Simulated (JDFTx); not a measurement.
# GaSb: single-point calculation (part 1 of 2)

System: GaSb (2 atoms in the cell).
Method: Kohn-Sham DFT of a periodic cell, PBE0, PseudoDojo-SR-PBE-0.5-standard (JDFTx 1.7.0 (patched build)).

The structure derives from an entry of the Crystallography Open Database. The run did not end well.

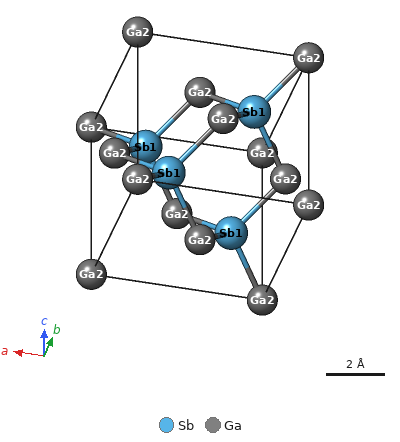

The structure (ball-and-stick view of the cell 4 times as large as that of the calculation, set on its symmetry axes, seen at an oblique angle; atoms are numbered from 1 in the order of the input). An atom can appear more than once, as a periodic image. Near neighbours in the periodic cell (some may lie outside the picture): Sb has 4 Ga at 2.65 Å; Ga has 4 Sb at 2.65 Å.

**What the run reported**

| quantity | value |
| --- | --- |
| outcome | stopped at the time limit |
| space group (tolerance 0.01 Å) | F-43m (216) |
| electrons treated | 28 |
| Fermi energy | 8.446 eV |
| hardware | 1 thread of Intel Xeon @ 2.50GHz (Skylake/Cascade Lake), 32 GiB of memory available, shared host |

Settings noted for this run: exact_exchange_share set to 0.2. The run was cut off by its time limit, so the output is incomplete. Points of doubt noted for this run: coarse mesh.

**The input**
```
include GaSb.lattice
coords-type Lattice
include GaSb.ionpos

ion-species pseudo/Sb.upf
ion-species pseudo/Ga.upf
elec-cutoff 40 320
elec-ex-corr hyb-PBE0
exchange-parameters 0.2
kpoint-folding 2 2 2
elec-smearing Fermi 0.0018374661
elec-n-bands 21
electronic-SCF nIterations 100 energyDiffThreshold 1e-07
electronic-minimize nIterations 30 energyDiffThreshold 1e-7
converge-empty-states yes
forces-output-coords Cartesian

dump-name run.$VAR
dump End Ecomponents EigStats BandEigs Kpoints Forces Stress
```

**File GaSb.lattice**
```
lattice \
    0.0000000000     5.7806722152     5.7806722152 \
    5.7806722152     0.0000000000     5.7806722152 \
    5.7806722152     5.7806722152     0.0000000000
```

**File GaSb.ionpos**
```
ion Sb     0.7500000000     0.7500000000     0.7500000000 1
ion Ga     0.0000000000     0.0000000000     0.0000000000 1
```

Launch command:
```bash
jdftx -c 1 -i GaSb.in -o GaSb.out
```

**The program's output**
```
*************** JDFTx 1.7.0 (patched build) ***************

Input parsed successfully to the following command list (including defaults):
[... the input with its defaults ...]

---------- Setting up symmetries ----------

Found 48 point-group symmetries of the bravais lattice
Found 24 space-group symmetries with basis
Applied RMS atom displacement 0 bohrs to make symmetries exact.

---------- Initializing the Grid ----------
R =
[            0      5.78067      5.78067  ]
[      5.78067            0      5.78067  ]
[      5.78067      5.78067            0  ]
unit cell volume = 386.336
G =
[  -0.543465   0.543465   0.543465  ]
[   0.543465  -0.543465   0.543465  ]
[   0.543465   0.543465  -0.543465  ]
Minimum fftbox size, Smin = [  68  68  68  ]
Chosen fftbox size, S = [  70  70  70  ]

---------- Initializing tighter grid for wavefunction operations ----------
R =
[            0      5.78067      5.78067  ]
[      5.78067            0      5.78067  ]
[      5.78067      5.78067            0  ]
unit cell volume = 386.336
G =
[  -0.543465   0.543465   0.543465  ]
[   0.543465  -0.543465   0.543465  ]
[   0.543465   0.543465  -0.543465  ]
Minimum fftbox size, Smin = [  48  48  48  ]
Chosen fftbox size, S = [  48  48  48  ]

---------- Exchange Correlation functional ----------
Initalized PBE GGA exchange.
Initalized PBE GGA correlation.
Will include 0.2 x exact exchange.

---------- Setting up pseudopotentials ----------
Width of ionic core gaussian charges (only for fluid interactions / plotting) set to 0

Reading pseudopotential file 'pseudo/Sb.upf':
  'Sb' pseudopotential, 'PBE' functional
  Generated using ONCVPSP code by D. R. Hamann
  15 valence electrons, 3 orbitals, 6 projectors, 1001 radial grid points, with lMax = 2
    4D    l: 2   occupation: 10.0   eigenvalue: -1.231384
    5S    l: 0   occupation:  2.0   eigenvalue: -0.471527
    5P    l: 1   occupation:  3.0   eigenvalue: -0.177427
  Core radius for overlap checks: 2.05 bohrs.

Reading pseudopotential file 'pseudo/Ga.upf':
  'Ga' pseudopotential, 'PBE' functional
  Generated using ONCVPSP code by D. R. Hamann
  13 valence electrons, 3 orbitals, 6 projectors, 1001 radial grid points, with lMax = 2
    3D    l: 2   occupation: 10.0   eigenvalue: -0.703915
    4S    l: 0   occupation:  2.0   eigenvalue: -0.328859
    4P    l: 1   occupation:  1.0   eigenvalue: -0.094784
  Core radius for overlap checks: 1.84 bohrs.

Initialized 2 species with 2 total atoms.

Folded 1 k-points by 2x2x2 to 8 k-points.

---------- Setting up k-points, bands, fillings ----------
Reduced to 3 k-points under symmetry.
Computing the number of bands and number of electrons
Calculating initial fillings.
nElectrons:  28.000000   nBands: 21   nStates: 3

----- Setting up reduced wavefunction bases (one per k-point) -----
average nbasis = 4682.625 , ideal nbasis = 4668.195

----- Initializing Supercell corresponding to k-point mesh -----
Lattice vector linear combinations in supercell:
[   2   0   0  ]
[   0   2   0  ]
[   0   0   2  ]
Supercell lattice vectors:
[  0  11.5613  11.5613  ]
[  11.5613  0  11.5613  ]
[  11.5613  11.5613  0  ]

-------- Setting up exchange kernel --------
Creating Wigner-Seitz truncated kernel on k-point supercell with sample count [  100 100 100 ]
Constructing Wigner-Seitz cell: 12 faces (12 quadrilaterals, 0 hexagons)
Gaussian width for range separation: 0.861406 bohrs.
FFT grid for long-range part: [ 100 100 100 ].
Planning fourier transform ... Done.
Computing truncated long-range part in real space ... Done.
Adding short-range part in reciprocal space ... Done.
Splitting supercell kernel to unit-cell with k-points ... Done.

---------- Setting up exact exchange ----------
Optimizing transforms to minimize k-point pairs ... done (640 steps).
Reduced 64 k-pairs to 41 under symmetries.
Transforms per reduced k-pair: 1 min, 8 max, 4.6 mean.

---------- Setting up ewald sum ----------
Optimum gaussian width for ewald sums = 2.625481 bohr.
Real space sum over 1331 unit cells with max indices [  5  5  5  ]
Reciprocal space sum over 2197 terms with max indices [  6  6  6  ]

---------- Allocating electronic variables ----------
Initializing wave functions:  linear combination of atomic orbitals
Note: number of bands (21) exceeds available atomic orbitals (18)
Initializing semi-local functional for LCAO:
Initalized PBE GGA exchange.
Initalized PBE GGA correlation.
Sb pseudo-atom occupations:   s ( 2 )  p ( 3 )  d ( 10 )
Ga pseudo-atom occupations:   s ( 2 )  p ( 1 )  d ( 10 )
	FillingsUpdate:  mu: +0.323011516  nElectrons: 28.000000
LCAOMinimize: Iter:   0  F: -151.1625002124656305  |grad|_K:  3.743e-03  alpha:  1.000e+00
	FillingsUpdate:  mu: +0.319182174  nElectrons: 28.000000
LCAOMinimize: Iter:   1  F: -151.1663774260283617  |grad|_K:  3.498e-04  alpha:  4.546e-01  linmin:  9.607e-02  cgtest: -8.352e-01
	FillingsUpdate:  mu: +0.318806203  nElectrons: 28.000000
[... 5 lines of inner loops ...]
LCAOMinimize: Iter:   4  F: -151.1664276223484933  |grad|_K:  1.287e-06  alpha:  9.248e-01  linmin: -6.538e-04  cgtest:  8.815e-03
	FillingsUpdate:  mu: +0.319008489  nElectrons: 28.000000
LCAOMinimize: Iter:   5  F: -151.1664276230403345  |grad|_K:  5.106e-07  alpha:  6.300e-01  linmin: -6.217e-04  cgtest:  3.827e-03
LCAOMinimize: Converged (|Delta F|<1.000000e-06 for 2 iters).

-------- Electronic minimization -----------
Will mix electronic density at each iteration.
Constructing ACE exchange operator ... done.

	FillingsUpdate:  mu: +0.319008489  nElectrons: 28.000000
	FillingsUpdate:  mu: +0.299381431  nElectrons: 28.000000
SCF: Cycle:  0   F: -145.723989995030848   dF: -5.804e-02   |Residual|: 1.215e-01   |deigs|: 1.013e-01
	FillingsUpdate:  mu: +0.299188589  nElectrons: 28.000000
SCF: Cycle:  1   F: -145.723806838822668   dF: +1.832e-04   |Residual|: 4.487e-02   |deigs|: 1.554e-02
	FillingsUpdate:  mu: +0.300435041  nElectrons: 28.000000
SCF: Cycle:  2   F: -145.721734353640500   dF: +2.072e-03   |Residual|: 1.169e-02   |deigs|: 6.961e-03
	FillingsUpdate:  mu: +0.302628112  nElectrons: 28.000000
SCF: Cycle:  3   F: -145.722675157567863   dF: -9.408e-04   |Residual|: 8.650e-03   |deigs|: 4.847e-03
	FillingsUpdate:  mu: +0.302552082  nElectrons: 28.000000
SCF: Cycle:  4   F: -145.722326011616303   dF: +3.491e-04   |Residual|: 1.374e-03   |deigs|: 1.634e-03
	FillingsUpdate:  mu: +0.302837284  nElectrons: 28.000000
SCF: Cycle:  5   F: -145.722300683243901   dF: +2.533e-05   |Residual|: 6.694e-04   |deigs|: 3.622e-04
	FillingsUpdate:  mu: +0.302935140  nElectrons: 28.000000
SCF: Cycle:  6   F: -145.722290749796230   dF: +9.933e-06   |Residual|: 4.943e-04   |deigs|: 1.943e-04
	FillingsUpdate:  mu: +0.302980552  nElectrons: 28.000000
SCF: Cycle:  7   F: -145.722305588471954   dF: -1.484e-05   |Residual|: 6.661e-05   |deigs|: 1.796e-04
	FillingsUpdate:  mu: +0.302982192  nElectrons: 28.000000
SCF: Cycle:  8   F: -145.722303259505992   dF: +2.329e-06   |Residual|: 2.023e-05   |deigs|: 3.342e-05
	FillingsUpdate:  mu: +0.302983205  nElectrons: 28.000000
SCF: Cycle:  9   F: -145.722304508075723   dF: -1.249e-06   |Residual|: 9.251e-06   |deigs|: 2.604e-05
	FillingsUpdate:  mu: +0.302983292  nElectrons: 28.000000
SCF: Cycle: 10   F: -145.722304354549465   dF: +1.535e-07   |Residual|: 1.051e-05   |deigs|: 2.338e-05
	FillingsUpdate:  mu: +0.302983314  nElectrons: 28.000000
SCF: Cycle: 11   F: -145.722304790016437   dF: -4.355e-07   |Residual|: 1.390e-05   |deigs|: 2.247e-05
	FillingsUpdate:  mu: +0.302982482  nElectrons: 28.000000
SCF: Cycle: 12   F: -145.722303952785865   dF: +8.372e-07   |Residual|: 3.460e-06   |deigs|: 2.347e-05
	FillingsUpdate:  mu: +0.302982718  nElectrons: 28.000000
SCF: Cycle: 13   F: -145.722303938386176   dF: +1.440e-08   |Residual|: 2.868e-06   |deigs|: 1.989e-05
	FillingsUpdate:  mu: +0.302982720  nElectrons: 28.000000
SCF: Cycle: 14   F: -145.722303880807374   dF: +5.758e-08   |Residual|: 3.246e-06   |deigs|: 7.078e-05
	FillingsUpdate:  mu: +0.302982715  nElectrons: 28.000000
SCF: Cycle: 15   F: -145.722303790632793   dF: +9.017e-08   |Residual|: 3.976e-06   |deigs|: 3.313e-05
	FillingsUpdate:  mu: +0.302982735  nElectrons: 28.000000
SCF: Cycle: 16   F: -145.722303882458903   dF: -9.183e-08   |Residual|: 4.447e-06   |deigs|: 1.196e-05
	FillingsUpdate:  mu: +0.302982689  nElectrons: 28.000000
SCF: Cycle: 17   F: -145.722303827817399   dF: +5.464e-08   |Residual|: 4.911e-06   |deigs|: 9.578e-06
	FillingsUpdate:  mu: +0.302982684  nElectrons: 28.000000
SCF: Cycle: 18   F: -145.722303894978154   dF: -6.716e-08   |Residual|: 5.255e-06   |deigs|: 9.608e-06
	FillingsUpdate:  mu: +0.302982691  nElectrons: 28.000000
SCF: Cycle: 19   F: -145.722303846546879   dF: +4.843e-08   |Residual|: 5.459e-06   |deigs|: 8.890e-06
	FillingsUpdate:  mu: +0.302982673  nElectrons: 28.000000
SCF: Cycle: 20   F: -145.722303905684782   dF: -5.914e-08   |Residual|: 5.767e-06   |deigs|: 8.044e-06
	FillingsUpdate:  mu: +0.302982644  nElectrons: 28.000000
SCF: Cycle: 21   F: -145.722303847001456   dF: +5.868e-08   |Residual|: 6.470e-06   |deigs|: 7.683e-06
	FillingsUpdate:  mu: +0.302982682  nElectrons: 28.000000
SCF: Cycle: 22   F: -145.722303897353754   dF: -5.035e-08   |Residual|: 6.202e-06   |deigs|: 7.578e-06
	FillingsUpdate:  mu: +0.302982701  nElectrons: 28.000000
SCF: Cycle: 23   F: -145.722303875081934   dF: +2.227e-08   |Residual|: 6.356e-06   |deigs|: 8.309e-06
	FillingsUpdate:  mu: +0.302982849  nElectrons: 28.000000
SCF: Cycle: 24   F: -145.722303955600182   dF: -8.052e-08   |Residual|: 5.662e-06   |deigs|: 8.136e-06
	FillingsUpdate:  mu: +0.302982918  nElectrons: 28.000000
SCF: Cycle: 25   F: -145.722303946018400   dF: +9.582e-09   |Residual|: 5.889e-06   |deigs|: 9.367e-06
	FillingsUpdate:  mu: +0.302982818  nElectrons: 28.000000
SCF: Cycle: 26   F: -145.722303930472606   dF: +1.555e-08   |Residual|: 4.079e-06   |deigs|: 1.267e-05
	FillingsUpdate:  mu: +0.302982805  nElectrons: 28.000000
SCF: Cycle: 27   F: -145.722303900406672   dF: +3.007e-08   |Residual|: 4.174e-06   |deigs|: 1.096e-05
	FillingsUpdate:  mu: +0.302982809  nElectrons: 28.000000
SCF: Cycle: 28   F: -145.722303915331139   dF: -1.492e-08   |Residual|: 4.199e-06   |deigs|: 9.169e-06
	FillingsUpdate:  mu: +0.302982727  nElectrons: 28.000000
SCF: Cycle: 29   F: -145.722303874819460   dF: +4.051e-08   |Residual|: 3.368e-06   |deigs|: 9.074e-06
	FillingsUpdate:  mu: +0.302982711  nElectrons: 28.000000
```
